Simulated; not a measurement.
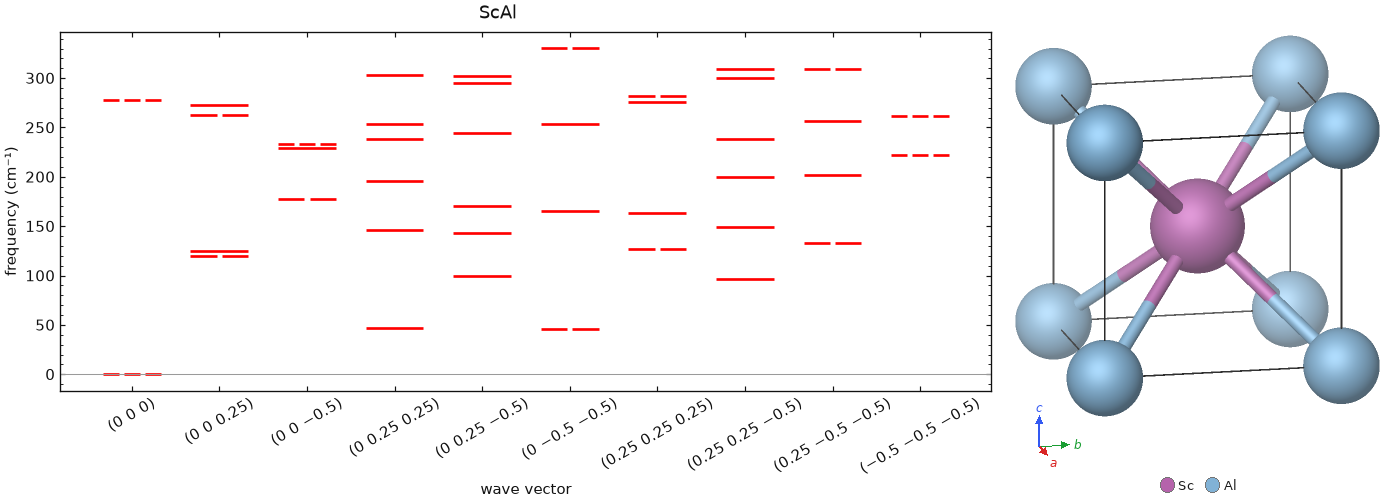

Phonon frequencies at several wave vectors (in fractions of the reciprocal vectors of the given cell) for ScAl, space group Pm-3m (No. 221). Imaginary frequencies are drawn as negative. The cell is drawn beside the plot.

No frequency is imaginary, so the structure is stable to these displacements at the wave vectors computed. The highest mode among the wave vectors computed lies at 330.6 cm⁻¹, at (0 −0.5 −0.5).

How it was computed, with an electronic-structure code: harmonic phonon frequencies at the irreducible points of a q mesh with atoms at rest in the given cell, q in fractions of the reciprocal cell vectors, no long-range term at q = 0, imaginary frequencies are negative, the first points where there are many; plane waves with PAW datasets. Level: PBE, no spin polarisation.

wave cutoff 420 eV; k mesh 12×12×12; occupations Fermi–Dirac; smearing width 0.15 eV; pressure 0 GPa; phonon method linear response; q mesh 4×4×4.

The given structure:
```
CELL_PARAMETERS angstrom
3.38272 0.00000 0.00000
0.00000 3.38272 0.00000
0.00000 0.00000 3.38272
ATOMIC_POSITIONS crystal
Sc 0.50000 0.50000 0.50000
Al 0.00000 0.00000 0.00000
```

Limits of the calculation: metal sensitive to the k mesh.

The PBE phonon run behind this took 4.9 min (wall time) on 2 threads of AMD EPYC 7R43 (Zen 3), with a peak memory of 1.4 GiB. Command: `dft run input.yaml --threads 2 --pin off --max-ram 7168MiB --backend cpu --events-out ev --progress --plain --runs-dir out`. The host was shared with other jobs. The program was a development build.
